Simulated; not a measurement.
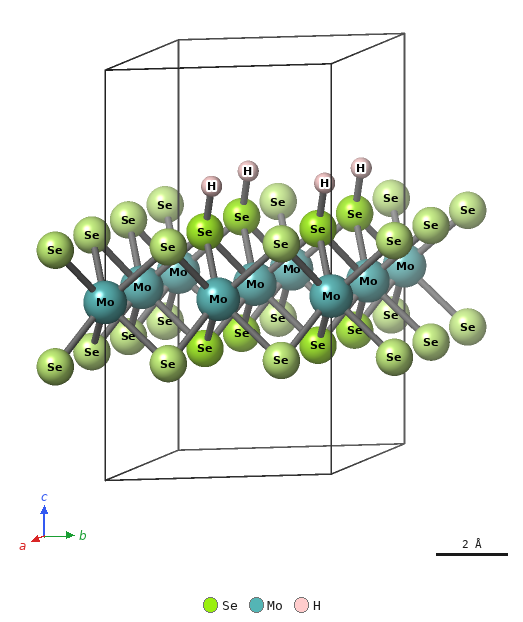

*The structure as given in the input (ball-and-stick view of the 2 × 2 repeat of the cell, with the vacuum cut short, seen slightly off an axis; neighbours outside the cell are drawn fainter). An atom can appear more than once, as a periodic image.*

**Run report: MoHSe₂, geometry relaxation (part 1 of 3)**

System: MoHSe₂ (slab, 4 atoms in the cell).
Method: DFT PBE+D3(BJ), scalar-relativistic, plane waves, PAW, PAW set soft_1, spin-polarised.

The structure derives from an entry of the Crystallography Open Database. The input holds or restrains some coordinates. Forces given for the steps count only the free coordinates.

The input
```yaml
crystal:
  lattice:
    - [3.2820568732, 0.0, 0.0]
    - [-1.6410284366, 2.8423446288, 0.0]
    - [0.0, 0.0, 18.8500023527]
  atoms:
    - { symbol: Se, position: [0.3333333333, 0.6666666667, 0.212201565] }
    - { symbol: Mo, position: [0.0, 0.0, 0.3010594205] }
    - { symbol: Se, position: [0.3333333333, 0.6666666667, 0.3899205005] }
    - { symbol: H, position: [0.6666666667, 0.8333333333, 0.4662025705], spin: 1.0 }
basis:
  ecutwfc: 420
kpoints:
  mp_grid: { grid: [9, 9, 1] }
hamiltonian:
  xc: pbe
  pseudopotentials: { kind: paw, paw: { folder: soft_1 } }
  dispersion: d3bj
scf:
  occupations: { method: gaussian, width: 0.05 }
output:
  forces: true
  eigenvalues: true
  populations: true
magnetization:
  spin_polarized: true
relax:
  adjacent_minimum: "off"
  f_tol: 0.025
  max_steps: 30
  constraints: [{ sites: [0, 1] }, { sites: [3], fix: xy }]
efield:
  axis: 3
  dipole_correction: true
  ramp_width: 0.04
```

Machine: 2 threads of AMD EPYC (Zen 5), 32 GiB of memory available, shared host.

Run as:
```bash
dft run input.yaml --threads 2 --pin off --max-ram 6144MiB --backend cpu --events-out ev --progress --plain --runs-dir out
```

Log
```
Engine: dft, x86_64-unknown-linux-gnu
Pseudopotentials: kind: paw
Pseudopotential: Se, paw, valence charge 16, recommended cutoff 420 eV (normal), [file]
Pseudopotential: Mo, paw, valence charge 14, recommended cutoff 420 eV (normal), [file]
Pseudopotential: H, paw, valence charge 1, recommended cutoff 420 eV (normal), [file]
Functional definition: PBE
  parameter kappa = 0.804
  parameter beta = 0.06672455060314922
  exchange = pbe_x(kappa = kappa, mu = beta*pi^2/3)
  correlation = pbe_c(beta = beta)
Crystal: 4 atoms, lattice volume = 175.847 Å³
Basis set: ecut = 420 eV, 3507 PW (Γ), exchange–correlation on 48×48×256 points (8 copies of the dense FFT grid, shifted against one another)
Bands: 29, of which v1, the nominal top of the filled ones, is band 24 counted from 1 (23 counted from 0)
Symmetry: 2 space group operations
k-points: 25 of 81 (time reversal used)
Non-local potential: Se, projectors of the file, l = 0: 2, l = 1: 2, l = 2: 3, l = 3: 1
Non-local potential: Mo, projectors of the file, l = 0: 3, l = 1: 2, l = 2: 2, l = 3: 1
Non-local potential: H, projectors of the file, l = 0: 2, l = 1: 1
PAW form: soft (Blöchl's): semilocal exchange-correlation on the pseudo side does not see the compensation charge
PAW one-centre angular grid: Se, 590 points (default); XC on 64 Gauss nodes
PAW one-centre angular grid: Mo, 590 points (default); XC on 64 Gauss nodes
PAW one-centre angular grid: H, 110 points (default); XC on 64 Gauss nodes
Initial density: superposition of atomic densities (neutral atoms: chi_scale 0, normalization atom)
Starting moments: Σ|m| = 1 μB on 1 of 4 sites
Initial wavefunctions: pseudopotential atomic-orbital guess
Functional: x = pbe(κ = 0.804, μ = 0.2195149727645171), c = pbe(β = 0.06672455060314922)
SCF iter   1: F=—  HF=-15911.785841 eV  |F-HF|=—  |Δ(HF+E_count)|=         —  Δρ=2.29e-2 (↑1.78e-2 ↓2.29e-2)  dr2=3.78e0  dr2_m=6.65e-2  M=0.904 μB ∫|m|=0.938 μB  β_m=0.30  ethr=3.10e-3  p=0.000 e·Å  D=1.95e-5 V/Å  ΔV_dip=-0.00 eV  dr2_dipole=1.54e-2  V_vac-E_F(+/−)=4.79/4.79 eV  ⟨swp⟩=9.0  Hψ=7030  notcnv=0
efield: sawtooth ramp at fractional position 0.8192 (placed from the atoms, in the widest stretch of the axis that holds none; the zero of the levels goes with the place), width 0.0400; the density the first Hamiltonian is built on has a dipole p = 0.000 e·Å; the dipole correction subtracts the counter field D = 1.95e-5 V/Å, which shifts the + side's vacuum level by -0.00 eV against the − side's; the planar-averaged density in the ramp window peaks in size at 2.0e-5 e/Å³
preconditioner: auto → LDOS  [metal: Δε(μ)=0.011 eV  Ē_g=9.096 eV  σ=0.050 eV  W_gap=0.12  n_scr=12 (ndim 8)  ℏωp=12.2 eV  f_vac=0.604  D(μ)=0.92/eV (n_scr^D=4)]
spin=Collinear: LDOS preconditioning applied to the charge; magnetization (m = ρ↑ − ρ↓) channel mixes plain (no charge-response kernel on spin).
SCF iter   2: F=—  HF=-15911.197466 eV  |F-HF|=—  |Δ(HF+E_count)|=   5.88e-1  Δρ=1.29e-2 (↑8.25e-3 ↓1.29e-2)  dr2=6.71e-1  dr2_m=5.08e-2  M=0.864 μB ∫|m|=0.901 μB  β_m=0.30  ethr=3.10e-3  p=0.022 e·Å  D=2.24e-2 V/Å  ΔV_dip=-0.42 eV  dr2_dipole=3.81e-2  V_vac-E_F(+/−)=4.63/5.05 eV  ⟨swp⟩=2.8  Hψ=2523  notcnv=0  defer=53  κ⁻¹=1.0e0(r=1)
preconditioner: auto → none  [insulator: Δε(μ)=0.196 eV  Ē_g=8.732 eV  σ=0.050 eV  W_gap=0.74  n_scr=12 (ndim 8)  ℏωp=12.2 eV  f_vac=0.607  D(μ)=1.49/eV (n_scr^D=6)  ε∞_Penn≈3.0]
SCF iter   3: F=—  HF=-15911.338213 eV  |F-HF|=—  |Δ(HF+E_count)|=   1.41e-1  Δρ=8.58e-3 (↑8.58e-3 ↓7.99e-3)  dr2=2.08e0  dr2_m=5.41e-2  M=0.771 μB ∫|m|=0.826 μB  β_m=0.30  ethr=1.43e-3  p=-0.083 e·Å  D=-8.56e-2 V/Å  ΔV_dip=1.61 eV  dr2_dipole=7.67e-1  V_vac-E_F(+/−)=5.19/3.58 eV  ⟨swp⟩=3.6  Hψ=2227  notcnv=0  defer=53  κ⁻¹=4.5e-1(r=2)
SCF iter   4: F=—  HF=-15911.208560 eV  |F-HF|=—  |Δ(HF+E_count)|=   1.30e-1  Δρ=7.88e-3 (↑4.20e-3 ↓7.88e-3)  dr2=2.11e-1  dr2_m=2.39e-2  M=0.827 μB ∫|m|=0.864 μB  β_m=0.30  ethr=1.43e-3  p=0.010 e·Å  D=1.01e-2 V/Å  ΔV_dip=-0.19 eV  dr2_dipole=1.39e-2  V_vac-E_F(+/−)=4.29/4.48 eV  ⟨swp⟩=3.0  Hψ=2266  notcnv=0  defer=52  κ⁻¹=1.5e-2(r=3)
SCF iter   5: F=—  HF=-15911.215437 eV  |F-HF|=—  |Δ(HF+E_count)|=   6.88e-3  Δρ=4.91e-3 (↑3.86e-3 ↓4.91e-3)  dr2=3.83e-2  dr2_m=1.88e-2  M=0.801 μB ∫|m|=0.841 μB  β_m=0.30  ethr=4.49e-4  p=0.000 e·Å  D=2.57e-4 V/Å  ΔV_dip=-0.00 eV  dr2_dipole=1.62e-4  V_vac-E_F(+/−)=4.48/4.48 eV  ⟨swp⟩=2.0  Hψ=1826  notcnv=0  defer=52  κ⁻¹=2.5e-3(r=4)
SCF iter   6: F=—  HF=-15911.229844 eV  |F-HF|=—  |Δ(HF+E_count)|=   1.44e-2  Δρ=2.97e-3 (↑2.92e-3 ↓2.97e-3)  dr2=3.44e-3  dr2_m=1.32e-2  M=0.777 μB ∫|m|=0.817 μB  β_m=0.30  ethr=8.15e-5  p=0.004 e·Å  D=3.67e-3 V/Å  ΔV_dip=-0.07 eV  dr2_dipole=3.63e-4  V_vac-E_F(+/−)=4.31/4.37 eV  ⟨swp⟩=2.0  Hψ=2179  notcnv=0  defer=52  κ⁻¹=1.1e-4(r=5)
SCF iter   7: F=—  HF=-15911.240407 eV  |F-HF|=—  |Δ(HF+E_count)|=   1.06e-2  Δρ=2.44e-3 (↑2.44e-3 ↓2.35e-3)  dr2=2.37e-3  dr2_m=8.91e-3  M=0.762 μB ∫|m|=0.802 μB  β_m=0.30  ethr=7.32e-6  p=0.009 e·Å  D=9.65e-3 V/Å  ΔV_dip=-0.18 eV  dr2_dipole=1.96e-4  V_vac-E_F(+/−)=4.28/4.46 eV  ⟨swp⟩=2.0  Hψ=2104  notcnv=0  defer=52  κ⁻¹=3.0e-5(r=6)
SCF iter   8: F=—  HF=-15911.247256 eV  |F-HF|=—  |Δ(HF+E_count)|=   6.85e-3  Δρ=1.95e-3 (↑1.94e-3 ↓1.95e-3)  dr2=2.12e-4  dr2_m=6.03e-3  M=0.747 μB ∫|m|=0.788 μB  β_m=0.30  ethr=5.04e-6  p=0.008 e·Å  D=7.76e-3 V/Å  ΔV_dip=-0.15 eV  dr2_dipole=9.06e-7  V_vac-E_F(+/−)=4.30/4.44 eV  ⟨swp⟩=2.0  Hψ=1819  notcnv=0  defer=52  κ⁻¹=3.0e-6(r=7)
SCF iter   9: F=—  HF=-15911.252115 eV  |F-HF|=—  |Δ(HF+E_count)|=   4.86e-3  Δρ=1.64e-3 (↑1.64e-3 ↓1.59e-3)  dr2=3.77e-4  dr2_m=4.13e-3  M=0.737 μB ∫|m|=0.777 μB  β_m=0.30  ethr=4.52e-7  p=0.007 e·Å  D=7.55e-3 V/Å  ΔV_dip=-0.14 eV  dr2_dipole=2.21e-5  V_vac-E_F(+/−)=4.32/4.47 eV  ⟨swp⟩=3.0  Hψ=2215  notcnv=0  defer=52  κ⁻¹=1.5e-6(r=8)
SCF iter  10: F=—  HF=-15911.255378 eV  |F-HF|=—  |Δ(HF+E_count)|=   3.26e-3  Δρ=1.33e-3 (↑1.29e-3 ↓1.33e-3)  dr2=7.72e-5  dr2_m=2.75e-3  M=0.732 μB ∫|m|=0.771 μB  β_m=1.20  ethr=4.52e-7  p=0.006 e·Å  D=6.39e-3 V/Å  ΔV_dip=-0.12 eV  dr2_dipole=5.65e-7  V_vac-E_F(+/−)=4.34/4.46 eV  ⟨swp⟩=2.3  Hψ=2090  notcnv=0  defer=52
Mixer restart at iter 10: flushing history
spin-set hold released at iteration 10 (site moments contracting): the magnetisation degrees of freedom join the quasi-Newton model from the next iteration; the mixer history was flushed
SCF iter  11: F=—  HF=-15911.261234 eV  |F-HF|=—  |Δ(HF+E_count)|=   5.86e-3  Δρ=5.16e-4 (↑4.33e-4 ↓5.16e-4)  dr2=3.82e-4  dr2_m=3.09e-4  M=0.708 μB ∫|m|=0.744 μB  β_m=1.20  ethr=1.64e-7  p=0.007 e·Å  D=6.72e-3 V/Å  ΔV_dip=-0.13 eV  dr2_dipole=1.56e-5  V_vac-E_F(+/−)=4.38/4.51 eV  ⟨swp⟩=3.6  Hψ=3260  notcnv=0  defer=52  κ⁻¹=1.0e0(r=1)
density mixer auto → broyden: no gap read (density of states about μ 0.80 of a free-electron gas's, 12 screened modes)
SCF iter  12: F=—  HF=-15911.262210 eV  |F-HF|=—  |Δ(HF+E_count)|=   9.76e-4  Δρ=3.43e-4 (↑3.43e-4 ↓3.11e-4)  dr2=5.79e-4  dr2_m=1.18e-4  M=0.683 μB ∫|m|=0.717 μB  β_m=1.20  ethr=1.64e-7  p=0.005 e·Å  D=4.99e-3 V/Å  ΔV_dip=-0.09 eV  dr2_dipole=3.68e-5  V_vac-E_F(+/−)=4.40/4.49 eV  ⟨swp⟩=3.0  Hψ=2769  notcnv=0  defer=52  κ⁻¹=4.5e-1(r=2)
SCF iter  13: F=—  HF=-15911.262558 eV  |F-HF|=—  |Δ(HF+E_count)|=   3.48e-4  Δρ=2.77e-4 (↑2.77e-4 ↓2.68e-4)  dr2=1.77e-4  dr2_m=8.20e-5  M=0.666 μB ∫|m|=0.699 μB  β_m=1.20  ethr=1.64e-7  p=0.006 e·Å  D=6.17e-3 V/Å  ΔV_dip=-0.12 eV  dr2_dipole=3.47e-5  V_vac-E_F(+/−)=4.41/4.52 eV  ⟨swp⟩=2.6  Hψ=2062  notcnv=0  defer=52  κ⁻¹=5.6e-2(r=3)
SCF iter  14: F=—  HF=-15911.262819 eV  |F-HF|=—  |Δ(HF+E_count)|=   2.61e-4  Δρ=2.63e-4 (↑2.63e-4 ↓2.18e-4)  dr2=2.02e-4  dr2_m=5.71e-5  M=0.652 μB ∫|m|=0.684 μB  β_m=1.20  ethr=1.64e-7  p=0.005 e·Å  D=5.00e-3 V/Å  ΔV_dip=-0.09 eV  dr2_dipole=3.89e-5  V_vac-E_F(+/−)=4.42/4.51 eV  ⟨swp⟩=2.0  Hψ=1911  notcnv=0  defer=52  κ⁻¹=2.2e-2(r=4)
SCF iter  15: F=—  HF=-15911.263007 eV  |F-HF|=—  |Δ(HF+E_count)|=   1.89e-4  Δρ=2.12e-4 (↑2.12e-4 ↓1.82e-4)  dr2=5.96e-5  dr2_m=3.56e-5  M=0.640 μB ∫|m|=0.671 μB  β_m=1.20  ethr=1.64e-7  p=0.006 e·Å  D=5.67e-3 V/Å  ΔV_dip=-0.11 eV  dr2_dipole=5.28e-7  V_vac-E_F(+/−)=4.42/4.52 eV  ⟨swp⟩=2.0  Hψ=1885  notcnv=0  defer=52  κ⁻¹=1.7e-3(r=5)
SCF iter  16: F=—  HF=-15911.263465 eV  |F-HF|=—  |Δ(HF+E_count)|=   4.58e-4  Δρ=9.36e-5 (↑9.36e-5 ↓8.41e-5)  dr2=1.40e-5  dr2_m=5.61e-6  M=0.582 μB ∫|m|=0.609 μB  β_m=1.20  ethr=3.32e-8  p=0.005 e·Å  D=5.63e-3 V/Å  ΔV_dip=-0.11 eV  dr2_dipole=2.22e-9  V_vac-E_F(+/−)=4.43/4.54 eV  ⟨swp⟩=11.2  Hψ=8327  notcnv=0  κ⁻¹=5.1e-4(r=6)
SCF iter  17: F=—  HF=-15911.263569 eV  |F-HF|=—  |Δ(HF+E_count)|=   1.04e-4  Δρ=7.62e-5 (↑7.62e-5 ↓6.89e-5)  dr2=4.89e-6  dr2_m=6.11e-6  M=0.550 μB ∫|m|=0.576 μB  β_m=1.20  ethr=2.98e-8  p=0.005 e·Å  D=5.59e-3 V/Å  ΔV_dip=-0.11 eV  dr2_dipole=3.26e-8  V_vac-E_F(+/−)=4.44/4.54 eV  ⟨swp⟩=8.9  Hψ=7216  notcnv=0  κ⁻¹=2.0e-4(r=7)
SCF iter  18: F=—  HF=-15911.263676 eV  |F-HF|=—  |Δ(HF+E_count)|=   1.07e-4  Δρ=9.74e-5 (↑9.74e-5 ↓9.24e-5)  dr2=4.37e-6  dr2_m=1.29e-5  M=0.516 μB ∫|m|=0.541 μB  β_m=1.20  ethr=1.04e-8  p=0.005 e·Å  D=5.58e-3 V/Å  ΔV_dip=-0.11 eV  dr2_dipole=2.34e-7  V_vac-E_F(+/−)=4.44/4.55 eV  ⟨swp⟩=8.9  Hψ=7005  notcnv=0  κ⁻¹=8.0e-4(r=7)
SCF iter  19: F=—  HF=-15911.264218 eV  |F-HF|=—  |Δ(HF+E_count)|=   5.43e-4  Δρ=2.91e-4 (↑2.91e-4 ↓1.99e-4)  dr2=2.01e-4  dr2_m=4.35e-5  M=0.355 μB ∫|m|=0.374 μB  β_m=1.20  ethr=9.30e-9  p=0.006 e·Å  D=5.87e-3 V/Å  ΔV_dip=-0.11 eV  dr2_dipole=2.56e-5  V_vac-E_F(+/−)=4.43/4.55 eV  ⟨swp⟩=12.1  Hψ=8578  notcnv=0
Mixer restart at iter 19: flushing history
SCF iter  20: F=—  HF=-15911.264358 eV  |F-HF|=—  |Δ(HF+E_count)|=   1.40e-4  Δρ=1.63e-4 (↑1.63e-4 ↓1.42e-4)  dr2=8.76e-4  dr2_m=2.21e-6  M=0.360 μB ∫|m|=0.378 μB  β_m=1.20  ethr=9.30e-9  p=0.008 e·Å  D=8.05e-3 V/Å  ΔV_dip=-0.15 eV  dr2_dipole=3.33e-4  V_vac-E_F(+/−)=4.42/4.57 eV  ⟨swp⟩=3.5  Hψ=3178  notcnv=0  κ⁻¹=1.0e0(r=1)
SCF iter  21: F=—  HF=-15911.264288 eV  |F-HF|=—  |Δ(HF+E_count)|=   7.04e-5  Δρ=1.18e-4 (↑1.18e-4 ↓1.10e-4)  dr2=7.46e-5  dr2_m=4.71e-7  M=0.359 μB ∫|m|=0.377 μB  β_m=1.20  ethr=9.30e-9  p=0.006 e·Å  D=5.98e-3 V/Å  ΔV_dip=-0.11 eV  dr2_dipole=1.18e-5  V_vac-E_F(+/−)=4.44/4.55 eV  ⟨swp⟩=3.1  Hψ=2908  notcnv=0  κ⁻¹=1.0e-2(r=2)
SCF iter  22: F=—  HF=-15911.264295 eV  |F-HF|=—  |Δ(HF+E_count)|=   7.37e-6  Δρ=6.57e-5 (↑6.29e-5 ↓6.57e-5)  dr2=2.43e-5  dr2_m=4.88e-7  M=0.361 μB ∫|m|=0.380 μB  β_m=1.20  ethr=9.30e-9  p=0.006 e·Å  D=6.23e-3 V/Å  ΔV_dip=-0.12 eV  dr2_dipole=8.56e-8  V_vac-E_F(+/−)=4.44/4.55 eV  ⟨swp⟩=2.2  Hψ=2609  notcnv=0  κ⁻¹=9.8e-3(r=3)
SCF iter  23: F=—  HF=-15911.264298 eV  |F-HF|=—  |Δ(HF+E_count)|=   3.12e-6  Δρ=4.14e-5 (↑4.14e-5 ↓4.08e-5)  dr2=7.12e-6  dr2_m=3.28e-7  M=0.363 μB ∫|m|=0.381 μB  β_m=1.20  ethr=9.30e-9  p=0.006 e·Å  D=6.25e-3 V/Å  ΔV_dip=-0.12 eV  dr2_dipole=1.85e-7  V_vac-E_F(+/−)=4.44/4.56 eV  ⟨swp⟩=7.5  Hψ=5678  notcnv=0  κ⁻¹=1.5e-3(r=4)
SCF iter  24: F=—  HF=-15911.264302 eV  |F-HF|=—  |Δ(HF+E_count)|=   4.27e-6  Δρ=2.10e-5 (↑2.10e-5 ↓1.80e-5)  dr2=9.31e-7  dr2_m=1.78e-7  M=0.365 μB ∫|m|=0.383 μB  β_m=1.20  ethr=9.30e-9  p=0.006 e·Å  D=6.16e-3 V/Å  ΔV_dip=-0.12 eV  dr2_dipole=3.02e-8  V_vac-E_F(+/−)=4.44/4.56 eV  ⟨swp⟩=5.8  Hψ=5270  notcnv=0  κ⁻¹=1.3e-4(r=5)
SCF iter  25: F=—  HF=-15911.264304 eV  |F-HF|=—  |Δ(HF+E_count)|=   2.14e-6  Δρ=1.01e-5 (↑1.01e-5 ↓7.86e-6)  dr2=1.38e-7  dr2_m=8.31e-8  M=0.367 μB ∫|m|=0.385 μB  β_m=1.20  ethr=1.98e-9  p=0.006 e·Å  D=6.13e-3 V/Å  ΔV_dip=-0.12 eV  dr2_dipole=3.66e-9  V_vac-E_F(+/−)=4.44/4.56 eV  ⟨swp⟩=5.6  Hψ=4677  notcnv=0  κ⁻¹=2.2e-5(r=6)
SCF iter  26: F=—  HF=-15911.264305 eV  |F-HF|=—  |Δ(HF+E_count)|=   6.92e-7  Δρ=5.82e-6 (↑5.82e-6 ↓4.78e-6)  dr2=5.19e-8  dr2_m=2.97e-8  M=0.368 μB ∫|m|=0.387 μB  β_m=1.20  ethr=2.94e-10  p=0.006 e·Å  D=6.13e-3 V/Å  ΔV_dip=-0.12 eV  dr2_dipole=2.21e-9  V_vac-E_F(+/−)=4.44/4.56 eV  ⟨swp⟩=4.3  Hψ=4090  notcnv=0  κ⁻¹=3.8e-6(r=7)
SCF iter  27: F=-15911.264306 eV  HF=-15911.264306 eV  |F-HF|=6.55e-8  |Δ(HF+E_count)|=   3.90e-7  Δρ=2.98e-6 (↑2.98e-6 ↓2.66e-6)  dr2=1.55e-8  dr2_m=8.08e-9  M=0.369 μB ∫|m|=0.388 μB  ethr=1.10e-10  p=0.006 e·Å  D=6.13e-3 V/Å  ΔV_dip=-0.12 eV  dr2_dipole=1.46e-9  V_vac-E_F(+/−)=4.44/4.56 eV  ⟨swp⟩=4.3  Hψ=4060  notcnv=0
at 1 of the mixer's solves, the last at iteration 18, it left a direction of its history that read negative out of its fit and stepped the other way along it
SCF 1 converged in 27 iterations: F = -15911.264306 eV  dr2 = 1.55e-8
  greatest PAW one-centre occupation: 1.000 electrons in one spin orbital (limit 2), on the Se atom at site 2 (counted from 0), in its partial waves of l = 2
relax step   1: F+E_penalty+E_count = -15911.26430563 eV  Δ(F+E_penalty+E_count) = +0.000e0 eV  max|allowed force component| = 1.258e0 eV/Å  Δτ_max = 0.0000 Å  (27 SCF iters, dr2 threshold 1.56e-5 eV, accepted)
Initial density: handed on by an earlier stage of this run
Starting moments: Σ|m| = 1 μB on 1 of 4 sites; this step starts from the density that it was given
Initial wavefunctions: those handed on with the density
iter 1 solved again at ethr=6.62e-5 eV; its pass at ethr=3.10e-3 eV (dr2=3.11e-2 eV) is discarded
```

Cost: the PBE+D3(BJ) relaxation behind this (4 atoms in its input) took 25 s of wall time on 2 threads of AMD EPYC 9R45 (Zen 5). The machine was shared, so the time is rough. The program was a development build.
